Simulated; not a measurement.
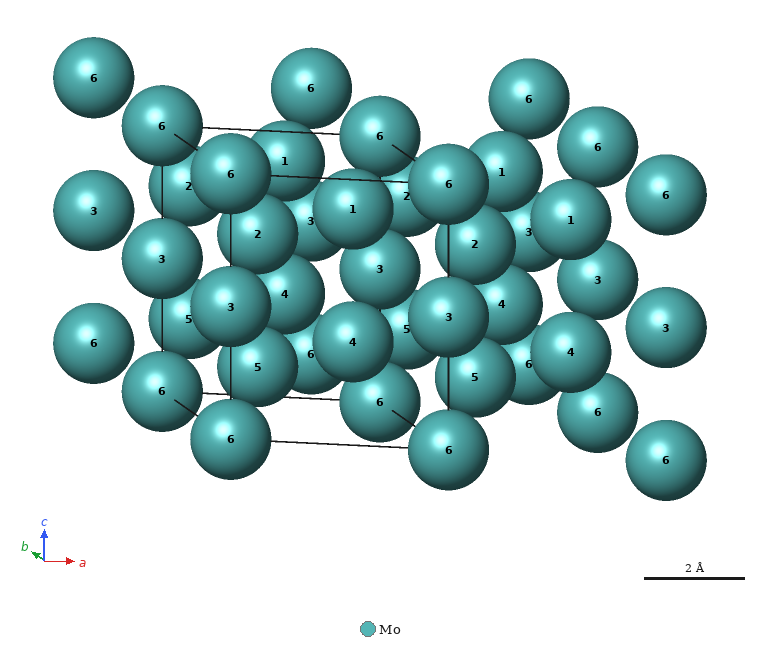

The starting structure (spheres-only view of the cell of the calculation, repeated 2 × 2 × 1, seen slightly off an axis; atoms are numbered from 1 in the order of the input). An atom can appear more than once, as a periodic image.

## Run report: Mo, geometry relaxation (part 1 of 2)

System: Mo (Im-3m, 6 atoms in the cell).
Method: DFT r2SCAN, scalar-relativistic, plane waves, PAW, no spin polarisation.

The structure derives from a Materials Project entry. It belongs to a series of runs on one base structure; here: 0 of 6 Mo sites taken by Cr, cell and atoms relaxed. Figures and captions count atoms from 1; the log counts them from 0 in places.

**Input file**
```yaml
crystal:
  lattice:
    - [0.0, 3.1504302921, -3.1504302921]
    - [3.1504302921, -3.1504302921, 0.0]
    - [-3.1504302921, -3.1504302921, -3.1504302921]
  atoms:
    - { symbol: Mo, position: [0.6666666667, 0.3333333333, 0.8333333333] }
    - { symbol: Mo, position: [0.3333333333, 0.6666666667, 0.6666666667] }
    - { symbol: Mo, position: [0.0, 0.0, 0.5] }
    - { symbol: Mo, position: [0.6666666667, 0.3333333333, 0.3333333333] }
    - { symbol: Mo, position: [0.3333333333, 0.6666666667, 0.1666666667] }
    - { symbol: Mo, position: [0.0, 0.0, 0.0] }
basis:
  ecutwfc: 500
kpoints:
  mp_grid: { grid: [12, 12, 8] }
hamiltonian:
  xc: r2scan
scf:
  occupations: { method: gaussian, width: 0.1 }
output:
  forces: true
  stress: true
  eigenvalues: true
relax:
  adjacent_minimum: "off"
  f_tol: 0.015
  max_steps: 60
  cell: { stress_tol: 0.15 }
```

Launched with:
```bash
dft run input.yaml --threads 1 --pin off --max-ram 2560MiB --backend cpu --events-out ev --progress --plain --runs-dir out
```

**What the program printed**
```
Engine: dft, x86_64-unknown-linux-gnu
Pseudopotentials: kind: paw
Pseudopotential: Mo, paw, valence charge 14, recommended cutoff 500 eV (meta_gga), Mo.paw
Functional definition: r2SCAN
  parameter k0 = 0.174
  parameter k1 = 0.065
  parameter a1 = 4.9479
  exchange = r2scan_x(k0 = k0, k1 = k1, a1 = a1)
  correlation = r2scan_c
Crystal: 6 atoms, lattice volume = 93.806 Å³
Basis set: ecut = 500 eV, 2329 PW (Γ), exchange–correlation on 144×144×160 points (64 copies of the dense FFT grid, shifted against one another)
Bands: 51, of which v1, the nominal top of the filled ones, is band 42 counted from 1 (41 counted from 0)
Symmetry: 72 space group operations
Space group: Im-3m (ITA 229), of the structure as read, at distance tolerance 4.5e-5 Å
k-points: 131 of 1152
Non-local potential: Mo, projectors of the file, l = 0: 3, l = 1: 2, l = 2: 2, l = 3: 1
PAW form: soft (Blöchl's): semilocal exchange-correlation on the pseudo side does not see the compensation charge
PAW frozen core: Mo, regenerated for the run's functional (the file was generated under x = pbe(κ = 0.804, μ = 0.2195149727645171), c = pbe(β = 0.06672455060314922))
PAW one-centre angular grid: Mo, 590 points (default); XC on 160 Gauss nodes
Initial density: superposition of atomic densities (neutral atoms: chi_scale 0, normalization atom), corrected by the library's trained network
Initial wavefunctions: pseudopotential atomic-orbital guess
Functional: x = r2scan, c = r2scan; τ floored in thin density (d = 2e-4 eV/Å³)
SCF iter   1: F=—  HF=-29805.604818 eV  |F-HF|=—  |Δ(HF+E_count)|=         —  Δρ=9.50e-3  dr2=6.68e-2  dr2_τ=1.21e-1  ethr=1.77e-3  ⟨swp⟩=4.3  Hψ=21605  notcnv=0
preconditioner: auto → Kerker (q_TF=auto, 2.679 Å⁻¹)  [metal: Δε(μ)=0.009 eV  Ē_g=4.599 eV  σ=0.100 eV  W_gap=0.05  n_scr=22 (ndim 8)  ℏωp=23.0 eV  f_vac=0.000  D(μ)=2.57/eV (n_scr^D=20)]
SCF iter   2: F=—  HF=-29805.606908 eV  |F-HF|=—  |Δ(HF+E_count)|=   2.09e-3  Δρ=5.18e-3  dr2=1.82e-2  dr2_τ=9.43e-4  ethr=7.95e-5  ⟨swp⟩=2.2  Hψ=12432  notcnv=0  defer=2
SCF iter   3: F=—  HF=-29805.603154 eV  |F-HF|=—  |Δ(HF+E_count)|=   3.75e-3  Δρ=6.03e-4  dr2=1.62e-4  dr2_τ=2.40e-5  ethr=2.16e-5  ⟨swp⟩=2.0  Hψ=11020  notcnv=0  defer=2
SCF iter   4: F=—  HF=-29805.603334 eV  |F-HF|=—  |Δ(HF+E_count)|=   1.79e-4  Δρ=1.48e-4  dr2=1.01e-5  dr2_τ=1.90e-6  ethr=1.93e-7  ⟨swp⟩=2.8  Hψ=12094  notcnv=0  defer=2
SCF iter   5: F=—  HF=-29805.603326 eV  |F-HF|=—  |Δ(HF+E_count)|=   7.98e-6  Δρ=1.97e-5  dr2=2.79e-7  dr2_τ=1.05e-7  ethr=1.21e-8  ⟨swp⟩=2.7  Hψ=12264  notcnv=0  defer=2
SCF iter   6: F=-29805.603326 eV  HF=-29805.603326 eV  |F-HF|=3.02e-9  |Δ(HF+E_count)|=   1.38e-7  Δρ=3.42e-6  dr2=2.66e-9  dr2_τ=1.38e-9  ethr=1.19e-10  ⟨swp⟩=7.9  Hψ=26270  notcnv=0
SCF 1 converged in 6 iterations: F = -29805.603326 eV  dr2 = 2.66e-9
  greatest PAW one-centre occupation: 0.997 electrons in one spin orbital (limit 2), on the Mo atom at site 5 (counted from 0), in its partial waves of l = 0
relax step   1: F+E_penalty+E_count = -29805.60332569 eV  Δ(F+E_penalty+E_count) = +0.000e0 eV  max|allowed force component| = 1.532e-26 eV/Å  Δτ_max = 0.0000 Å  P = +0.096 GPa  Ω = 93.806 Å³  (6 SCF iters, dr2 threshold 1.00e-7 eV, accepted)
Crystal: 6 atoms, lattice volume = 93.919 Å³
Basis set: ecut = 500 eV, 2389 PW (Γ), exchange–correlation on 144×144×160 points (64 copies of the dense FFT grid, shifted against one another)
Initial density: handed on by an earlier stage of this run
Initial wavefunctions: those handed on with the density
iter 1 solved again at ethr=3.83e-8 eV; its pass at ethr=3.10e-3 eV (dr2=3.22e-5 eV) is discarded
SCF iter   1: F=—  HF=-29805.602661 eV  |F-HF|=—  |Δ(HF+E_count)|=         —  Δρ=2.77e-4  dr2=4.64e-5  dr2_τ=6.26e-4  ethr=3.83e-8  ⟨swp⟩=3.1  Hψ=33383  notcnv=0
preconditioner: auto → Kerker (q_TF=auto, 2.678 Å⁻¹)  [metal: Δε(μ)=0.005 eV  Ē_g=4.566 eV  σ=0.100 eV  W_gap=0.03  n_scr=22 (ndim 8)  ℏωp=23.0 eV  f_vac=0.000  D(μ)=2.61/eV (n_scr^D=20)]
SCF iter   2: F=—  HF=-29805.603331 eV  |F-HF|=—  |Δ(HF+E_count)|=   6.70e-4  Δρ=1.68e-4  dr2=9.00e-6  dr2_τ=1.07e-6  ethr=3.83e-8  ⟨swp⟩=2.1  Hψ=12241  notcnv=0
SCF iter   3: F=—  HF=-29805.603338 eV  |F-HF|=—  |Δ(HF+E_count)|=   7.59e-6  Δρ=6.12e-5  dr2=1.61e-6  dr2_τ=1.69e-7  ethr=1.07e-8  ⟨swp⟩=2.1  Hψ=9082  notcnv=0
SCF iter   4: F=-29805.603339 eV  HF=-29805.603339 eV  |F-HF|=3.13e-9  |Δ(HF+E_count)|=   9.12e-7  Δρ=1.17e-5  dr2=9.25e-8  dr2_τ=6.69e-9  ethr=1.64e-10  ⟨swp⟩=2.9  Hψ=26590  notcnv=0
the search or the solves at the SCF's close seem to have found levels that the self-consistency loop had missed (the run counts 5). By its estimate they hold under 1e-12 electrons; where the run keeps them, the occupations were computed again with them
SCF 2 converged in 4 iterations: F = -29805.603339 eV  dr2 = 9.25e-8
relax step   2: F+E_penalty+E_count = -29805.60333938 eV  Δ(F+E_penalty+E_count) = -1.369e-5 eV  max|allowed force component| = 4.621e-26 eV/Å  Δτ_max = 0.0000 Å  P = -0.240 GPa  Ω = 93.919 Å³  energy of the carried Pulay correction = -5.520e-5 eV  (4 SCF iters, dr2 threshold 1.38e-7 eV, accepted)
Crystal: 6 atoms, lattice volume = 93.826 Å³
iter 1 solved again at ethr=3.76e-9 eV; its pass at ethr=3.10e-3 eV (dr2=3.16e-6 eV) is discarded
SCF iter   1: F=—  HF=-29805.603294 eV  |F-HF|=—  |Δ(HF+E_count)|=         —  Δρ=7.67e-5  dr2=2.63e-6  dr2_τ=1.31e-4  ethr=3.76e-9  ⟨swp⟩=3.1  Hψ=33539  notcnv=0
preconditioner: auto → Kerker (q_TF=auto, 2.678 Å⁻¹)  [metal: Δε(μ)=0.004 eV  Ē_g=4.572 eV  σ=0.100 eV  W_gap=0.02  n_scr=22 (ndim 8)  ℏωp=23.0 eV  f_vac=0.000  D(μ)=2.60/eV (n_scr^D=20)]
SCF iter   2: F=—  HF=-29805.603465 eV  |F-HF|=—  |Δ(HF+E_count)|=   1.70e-4  Δρ=5.62e-5  dr2=9.07e-7  dr2_τ=1.85e-7  ethr=3.13e-9  ⟨swp⟩=2.2  Hψ=12299  notcnv=0
SCF iter   3: F=-29805.603466 eV  HF=-29805.603466 eV  |F-HF|=1.28e-7  |Δ(HF+E_count)|=   1.14e-6  Δρ=2.06e-5  dr2=1.62e-7  dr2_τ=3.54e-8  ethr=2.57e-10  ⟨swp⟩=3.0  Hψ=25519  notcnv=0
SCF 3 converged in 3 iterations: F = -29805.603466 eV  dr2 = 1.62e-7
relax step   3: F+E_penalty+E_count = -29805.60346589 eV  Δ(F+E_penalty+E_count) = -1.265e-4 eV  max|allowed force component| = 6.927e-27 eV/Å  Δτ_max = 0.0000 Å  P = +0.034 GPa  Ω = 93.826 Å³  energy of the carried Pulay correction = -9.752e-6 eV  (3 SCF iters, dr2 threshold 2.16e-7 eV, accepted)
Initial wavefunctions: pseudopotential atomic-orbital guess (no wavefunctions were taken with the density)
iter 1 solved again at ethr=1.98e-9 eV; its pass at ethr=3.10e-3 eV (dr2=1.66e-6 eV) is discarded
SCF iter   1: F=—  HF=-29805.603462 eV  |F-HF|=—  |Δ(HF+E_count)|=         —  Δρ=8.85e-5  dr2=2.59e-7  dr2_τ=5.81e-8  ethr=1.98e-9  ⟨swp⟩=4.7  Hψ=44390  notcnv=0
preconditioner: auto → Kerker (q_TF=auto, 2.678 Å⁻¹)  [metal: Δε(μ)=0.004 eV  Ē_g=4.571 eV  σ=0.100 eV  W_gap=0.02  n_scr=22 (ndim 8)  ℏωp=23.0 eV  f_vac=0.000  D(μ)=2.60/eV (n_scr^D=20)]
SCF iter   2: F=—  HF=-29805.603474 eV  |F-HF|=—  |Δ(HF+E_count)|=   1.11e-5  Δρ=4.57e-5  dr2=9.92e-8  dr2_τ=4.99e-7  ethr=3.09e-10  ⟨swp⟩=1.1  Hψ=6738  notcnv=0
SCF iter   3: F=—  HF=-29805.603479 eV  |F-HF|=—  |Δ(HF+E_count)|=   5.77e-6  Δρ=4.60e-6  dr2=3.36e-9  dr2_τ=4.16e-9  ethr=1.18e-10  ⟨swp⟩=2.0  Hψ=11338  notcnv=0
SCF iter   4: F=-29805.603479 eV  HF=-29805.603479 eV  |F-HF|=2.18e-11  |Δ(HF+E_count)|=   4.69e-8  Δρ=1.96e-7  dr2=1.79e-11  dr2_τ=1.56e-11  ethr=1.00e-12  ⟨swp⟩=4.8  Hψ=24514  notcnv=0
SCF 4 converged in 4 iterations: F = -29805.603479 eV  dr2 = 1.79e-11
relax step   4: F+E_penalty+E_count = -29805.60347941 eV  Δ(F+E_penalty+E_count) = -1.352e-5 eV  max|allowed force component| = 2.245e-26 eV/Å  Δτ_max = 0.0000 Å  P = +0.033 GPa  Ω = 93.826 Å³  stress off target by 4.98e-2 GPa  SCF on the basis re-selected at this cell (its energy is not comparable with the rows above)  (4 SCF iters)
```

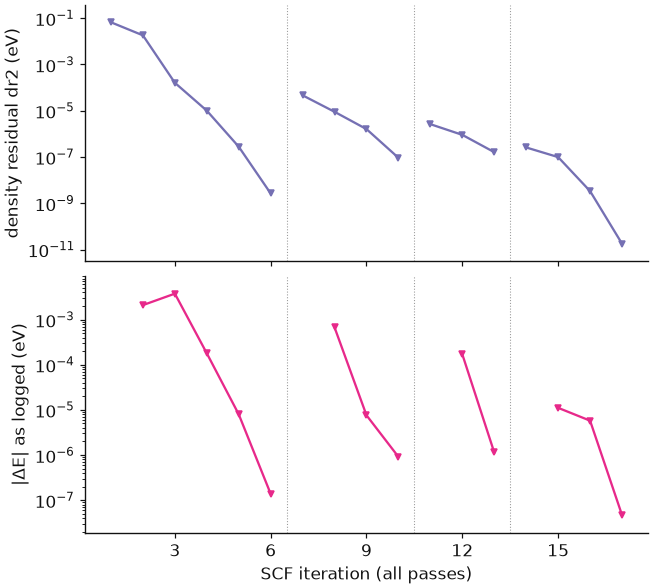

Convergence of the self-consistent field: density residual dr2 and size of the energy change against the SCF iteration. The dotted lines part the SCF passes of the relaxation: geometry steps, rejected trials and re-solves on a re-selected basis. The passes take 6, 4, 3 and 4 iterations.

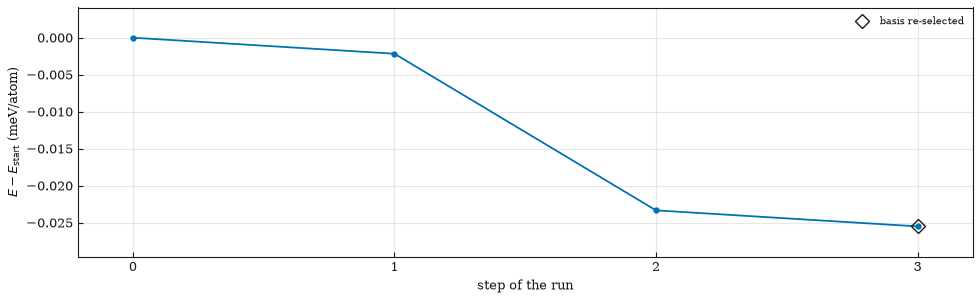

Progress of the relaxation, step by step (the first geometry is step 0 here and step 1 in the log). After 2 geometry steps the energy has fallen by next to nothing (0.0 meV per atom). All forces vanish by symmetry, so only the cell relaxes. Pressure: 0.10 GPa at the start and 0.03 GPa at the end. No atom moves by more than 0.005 Å relative to the cell. The space group, which depends on the tolerance, stays Im-3m (No. 229). A last SCF at the same geometry on a re-selected plane-wave basis shifts the energy by next to nothing (0.0 meV per atom).

Cost: the r2SCAN cell relaxation behind this (6 atoms in its input) needed 7.9 min of wall time on one thread of AMD EPYC (Zen 3), with a peak memory of 0.96 GiB. The host was shared, and the program was a development build.
